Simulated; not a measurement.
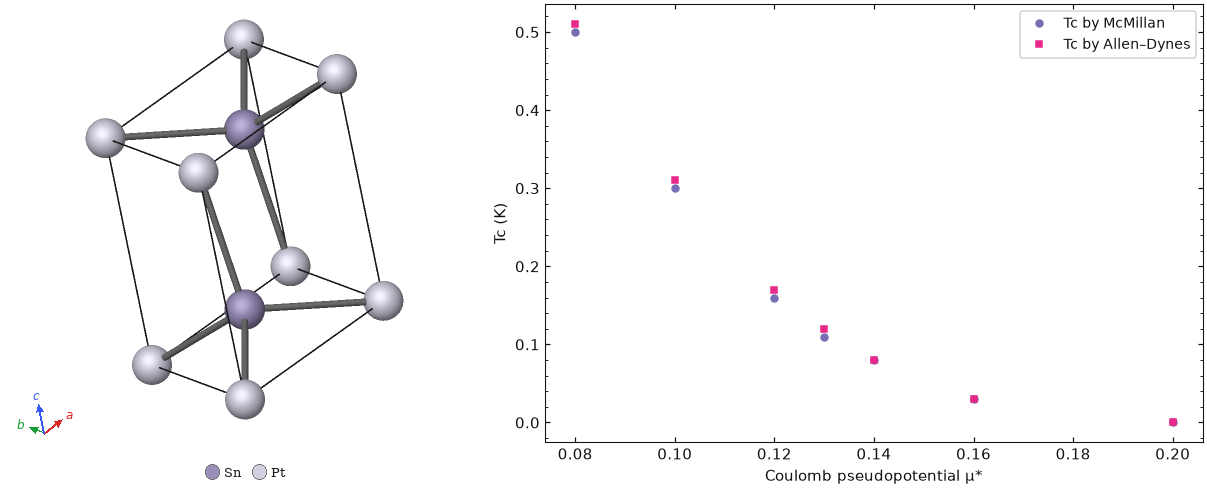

The figure shows the Tc by McMillan and Tc by Allen–Dynes against Coulomb pseudopotential μ* for Sn₂Pt, space group Fm-3m (No. 225). The cell is drawn beside the plot.

Cell as given: a = 4.634 Å, b = 4.634 Å, c = 4.634 Å, α = 60.00°, β = 60.00°, γ = 60.00°; 3 atoms.

How it was computed, with an electronic-structure code: plane-wave density functional theory, PAW datasets, Methfessel-Paxton smearing 0.2 eV: electron-phonon coupling from a displaced supercell and closed forms of the transition temperature against the Coulomb pseudopotential; spin fluctuations left out. Level: PBE, no spin polarisation.

PAW set soft_2; wave cutoff 420 eV; k mesh 10×10×10; supercell (2, 2, 2); fine mesh 20×20×20.

The numbers behind the figure:

| Coulomb pseudopotential μ* | Tc by McMillan (K) | Tc by Allen–Dynes (K) |
| --- | --- | --- |
| 0.08 | 0.50 | 0.51 |
| 0.10 | 0.30 | 0.31 |
| 0.12 | 0.16 | 0.17 |
| 0.13 | 0.11 | 0.12 |
| 0.14 | 0.08 | 0.08 |
| 0.16 | 0.03 | 0.03 |
| 0.20 | 0.00 | 0.00 |

Caveats: no spin-orbit coupling, which matters for these elements; not converged in the fine mesh; small supercell, couplings not converged in it.

The PBE phonon run behind this took 3.1 min of wall time on 8 threads of Intel Xeon Platinum 8259CL (Skylake/Cascade Lake), with a peak memory of 6 GiB. Command: `dft run input.yaml --threads 8 --pin off --max-ram 15360MiB --backend cpu --events-out ev --progress --plain --runs-dir out`. The host was shared with other jobs. The program was a development build.
